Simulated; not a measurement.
Cell and atoms:

```
Zr Se S
1.0
     5.52781    3.19148    6.75791
    -5.52781    3.19148    6.75791
     0.00000   -6.38297    6.75791
Zr Se S
9 1 17
Direct
  0.52590 0.85870 0.85902
  0.52594 0.19201 0.52587
  0.85919 0.52599 0.85935
  0.52601 0.52556 0.19217
  0.85911 0.85903 0.52622
  0.19366 0.19356 0.85765
  0.85797 0.19346 0.19357
  0.19204 0.52576 0.52577
  0.19385 0.85793 0.19369
  0.00000 0.00000 0.00000
  0.00950 0.34430 0.67614
  0.34403 0.67606 0.00974
  0.00959 0.67642 0.34419
  0.34423 0.00939 0.67618
  0.67628 0.34426 0.00941
  0.34345 0.34330 0.34350
  0.67670 0.67642 0.67677
  0.67641 0.00936 0.34439
  0.70854 0.04145 0.70885
  0.70807 0.37498 0.37510
  0.04172 0.70862 0.70870
  0.70855 0.70861 0.04178
  0.04183 0.04209 0.37307
  0.37505 0.37488 0.70808
  0.04193 0.37300 0.04183
  0.37514 0.70782 0.37523
  0.37308 0.04181 0.04180
```

Question: Give a crystallographic description of this input.

Answer: The structure is one of Zr$_{9}$SeS$_{17}$. One cell contains 9 Zr, 1 Se, 17 S, 27 atoms in all. Each Se is bonded to three Zr in a trigonal pyramidal arrangement at 2.71 Å. Each S atom is coordinated by three Zr in a trigonal pyramidal arrangement at 2.56 to 2.58 Å. Some metal-metal contacts may not be counted. The contacts within bonding distance build Zr9SeS17 layers parallel to (111).

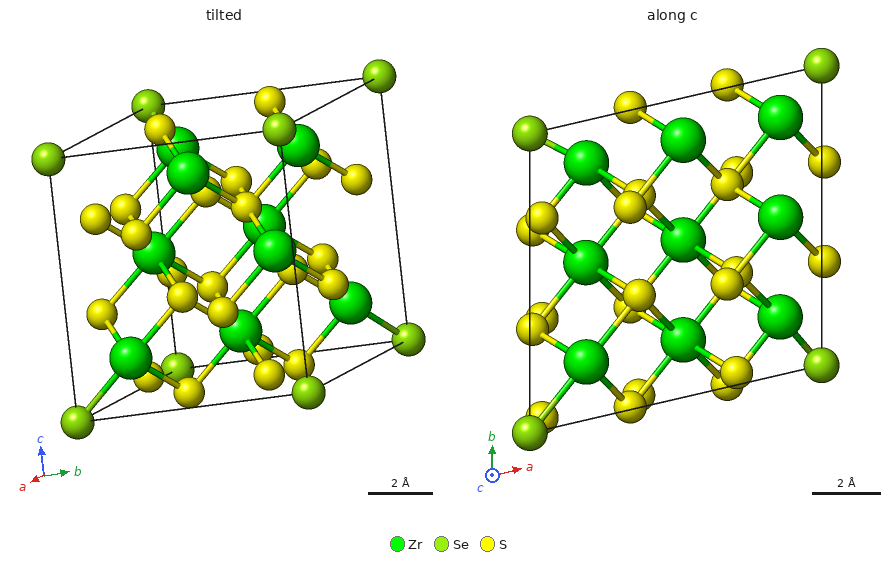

View slightly off an axis and along the c axis, drawn as a ball-and-stick model. Thin lines show the simulation cell, with boundary atoms drawn in all their periodic places.

The structure was taken from a structure listed in the Materials Project, repeated into a supercell with a point defect put in. The atoms were relaxed in a fixed cell with the program, DFT PBE, scalar-relativistic, plane waves, PAW.

The PBE relaxation behind this (27 atoms in its input) needed 53 s of wall time on 4 threads of virtual AMD Turin (Zen 5), with a peak memory of 2.1 GiB. Command: `dft run input.yaml --threads 4 --pin off --max-ram 10240MiB --backend cpu --events-out ev --progress --plain --runs-dir out`. The host was shared with other jobs. The program was a development build.
